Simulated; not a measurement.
# Energy of CaF2 along a shift of atoms along one path

System: CaF2 (3 atoms in the cell).
Method: DFT r2SCAN, scalar-relativistic, plane waves, PAW, no spin polarisation.

The 8 runs differ only in the geometry, by a shift of atoms along one path in a fixed cell. The shift s is measured from run 5: F2 moves along the Cartesian direction (0.00, 1.00, 0.00), and F3 with it in fixed proportion. The structure derives from an entry of the Crystallography Open Database.

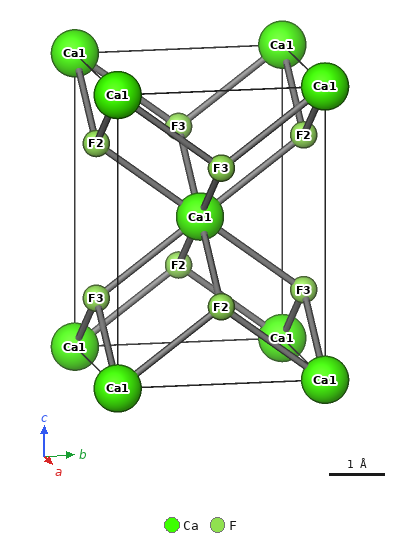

Figure 1. The structure of run 5 (ball-and-stick view of the cell 2 times as large as that of the calculation, set on its symmetry axes, seen slightly off an axis; atoms are numbered from 1 in the order of the input). An atom can appear more than once, as a periodic image.

## Input of run 5
```yaml
crystal:
  lattice:
    - [0.0, 2.73125, 2.73125]
    - [2.73125, 0.0, 2.73125]
    - [2.73125, 2.73125, 0.0]
  atoms:
    - { symbol: Ca, position: [0.0, 0.0, 0.0] }
    - { symbol: F, position: [0.2637299771, 0.2362700229, 0.2637299771] }
    - { symbol: F, position: [0.7362700229, 0.7637299771, 0.7362700229] }
basis:
  ecutwfc: 500
kpoints:
  mp_grid: { grid: [8, 8, 8] }
hamiltonian:
  xc: r2scan
scf:
  occupations: { method: gaussian, width: 0.05 }
output:
  forces: true
  stress: true
  eigenvalues: true
```

Command:
```bash
dft run input.yaml --threads 2 --pin off --max-ram 5120MiB --backend cpu --events-out ev --progress --plain --runs-dir out
```

Run 4 differs from it as follows:
```diff
-    - { symbol: F, position: [0.2637299771, 0.2362700229, 0.2637299771] }
-    - { symbol: F, position: [0.7362700229, 0.7637299771, 0.7362700229] }
+    - { symbol: F, position: [0.2591533181, 0.2408466819, 0.2591533181] }
+    - { symbol: F, position: [0.7408466819, 0.7591533181, 0.7408466819] }
```

## Results, with one run withheld

```csv
run,shift s of F2 (Å),"free energy per atom, from the lowest run given (meV)",pressure (GPa),gap on the mesh (eV),force along the path (eV/Å)
1,−0.2750,104.06,1.91,7.46,3.467
2,−0.1750,23.10,−0.40,7.83,1.510
3,−0.0500,0.00,−1.07,7.95,−0.362
4,−0.0250,?,?,?,?
5,0.0000,12.20,−0.71,7.89,−1.110
6,0.0500,37.44,0.02,7.76,−1.937
7,0.0750,55.48,0.54,7.68,−2.399
8,0.1000,77.55,1.17,7.57,−2.906
```

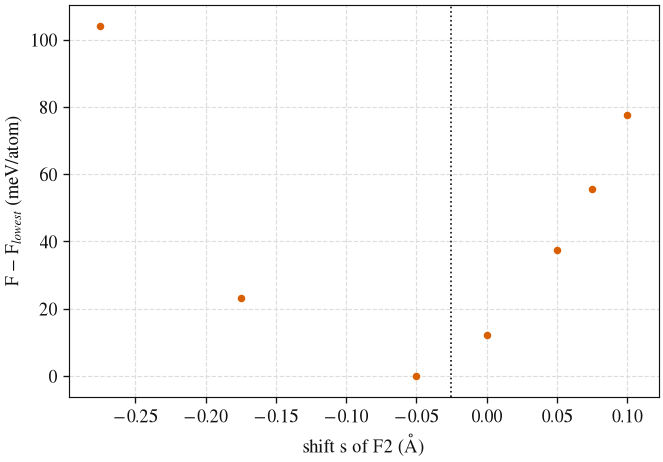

Figure 2. Free energy per atom of the runs given; the dotted line marks run 4.

Fit the runs given and predict run 4.

A cubic polynomial in the coordinate, fitted to the 7 runs given, misses them by at most 0.93 meV per atom. With x = s + 0.0393, it reads F = 0.792 + 189.01 x + 2598.1 x² − 254.73 x³ (meV per atom). At run 4 it gives 4.03 meV per atom, and the run itself gives 4.54. The slope of the fit gives a force −dF/ds of −0.789 eV/Å along the path (summed over the atoms that move), and the printed forces give −0.730 eV/Å. The fit has its minimum at s = −0.0755 Å. The fit misses that run by 0.51 meV per atom. The gap on the mesh lies between 7.46 eV (run 1) and 7.95 eV (run 3); run 4 has 7.92 eV. These are gaps of this functional on this mesh, which can miss the band edges; they aren't the measured gap.

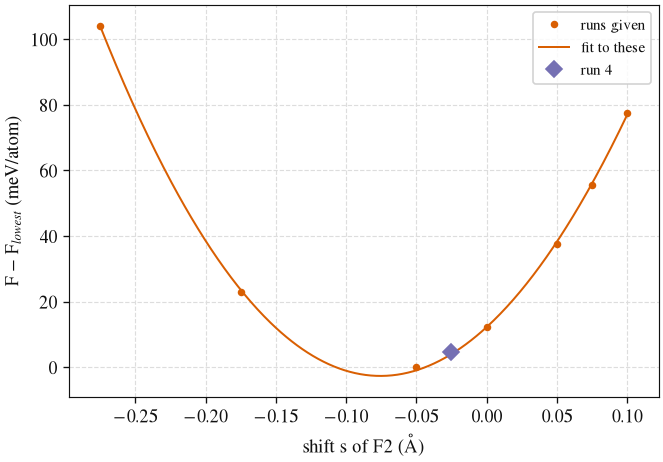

Figure 3. The fit and the withheld run.

## Output, shortened to warnings, some set-up lines, iterations and results (run 4)
```
Basis set: ecut = 500 eV, 1037 PW (Γ), exchange–correlation on 120×120×120 points (64 copies of the dense FFT grid, shifted against one another)
Symmetry: 8 space group operations
k-points: 95 of 512
Initial density: superposition of atomic densities (neutral atoms: chi_scale 0, normalization atom), corrected by the library's trained network
[...]
SCF iter   1: F=—  HF=-3448.029907 eV  |F-HF|=—  |Δ(HF+E_count)|=         —  Δρ=1.02e-2  dr2=4.05e-2  dr2_τ=6.96e-2  ethr=1.77e-3  ⟨swp⟩=6.6  Hψ=9473  notcnv=0
SCF iter   2: F=—  HF=-3448.101025 eV  |F-HF|=—  |Δ(HF+E_count)|=   7.11e-2  Δρ=6.33e-3  dr2=5.33e-3  dr2_τ=1.55e-3  ethr=1.69e-4  ⟨swp⟩=2.6  Hψ=3803  notcnv=0
SCF iter   3: F=—  HF=-3448.099760 eV  |F-HF|=—  |Δ(HF+E_count)|=   1.27e-3  Δρ=1.80e-3  dr2=5.05e-4  dr2_τ=1.09e-4  ethr=2.22e-5  ⟨swp⟩=2.0  Hψ=2742  notcnv=0
SCF iter   4: F=—  HF=-3448.099709 eV  |F-HF|=—  |Δ(HF+E_count)|=   5.10e-5  Δρ=3.93e-4  dr2=1.71e-5  dr2_τ=7.10e-6  ethr=2.11e-6  ⟨swp⟩=2.0  Hψ=2283  notcnv=0
SCF iter   5: F=—  HF=-3448.099714 eV  |F-HF|=—  |Δ(HF+E_count)|=   5.22e-6  Δρ=3.54e-5  dr2=1.34e-7  dr2_τ=4.62e-8  ethr=7.11e-8  ⟨swp⟩=2.0  Hψ=2417  notcnv=0
SCF iter   6: F=-3448.099714 eV  HF=-3448.099714 eV  |F-HF|=8.19e-10  |Δ(HF+E_count)|=   1.38e-7  Δρ=3.28e-6  dr2=1.66e-9  dr2_τ=2.98e-10  ethr=4.17e-10  ⟨swp⟩=5.0  Hψ=6798  …
SCF 1 converged in 6 iterations: F = -3448.099714 eV  dr2 = 1.66e-9
SCF converged after 6 iterations
Free energy (F): -3448.099714 eV
Harris-Foulkes:  -3448.099714 eV  (|F-HF|=8.19e-10)
Internal energy: -3448.099714 eV  (E = F + TS)
E sigma→0 (E₀):  -3448.099714 eV
Fermi energy:    6.721962 eV
--- Per-component energies (eV) ---
  E_band       = -209.389418
  E_kinetic    = 696.677384
  E_local      = -1792.014495  (includes V_loc(G=0)·N_el)
  E_nonlocal   = 208.353111
  E_hartree    = 639.078677
  E_xc         = -297.395319
  E_vxc        = -429.382532  (∫ρ·V_xc dr)
  E_paw        = -1269.899765  (= ΣΔE_a)
  E_vpaw       = -200.114159  (= ΣTr[D̂ρ^β])
  E_aug_tail   = 0.002007  (compensation charges beyond the density's cutoff)
  E_vtau       = 28.932559  (kinetic-family band-sum trace: ∫τ·v_τ [+ j·A + Jᵃ·Aᵃ] dr)
  E_ewald      = -1632.617866
  E_core_change = -0.283448  (= ΣΔE_core)
  E_smearing   = -0.000000  (= −TS)
  E_closure    = 0.000000  (closes the sum)
  Σ components = -3448.099714   (vs F -3448.099714, Δ=0.00e0)
--- Forces (eV/Å), atoms counted from 1 ---
  atom   1  Ca    -0.00000000     0.00000000    -0.00000000
  atom   2  F      0.00000000    -0.36481786    -0.00000000
  atom   3  F      0.00000000     0.36481786     0.00000000
  max |Σ_I F_I| component: 5.55e-17 eV/Å
--- Stress (GPa, compression-positive) ---
       -1.030720      -0.000000      -1.001213
        0.000000      -0.753817       0.000000
       -1.001213       0.000000      -1.030720
  P = ⅓ Tr σ = -0.9384 GPa (-9.384 kbar)
```

Time and hardware: 8 timed runs behind this (r2SCAN single point; inputs of 3 atoms) needed 7.1 to 7.8 s of wall time each (median 7.4 s), on 2 threads of Intel Xeon at 2.5 GHz (Skylake/Cascade Lake). The hosts were shared, and the program was a development build.
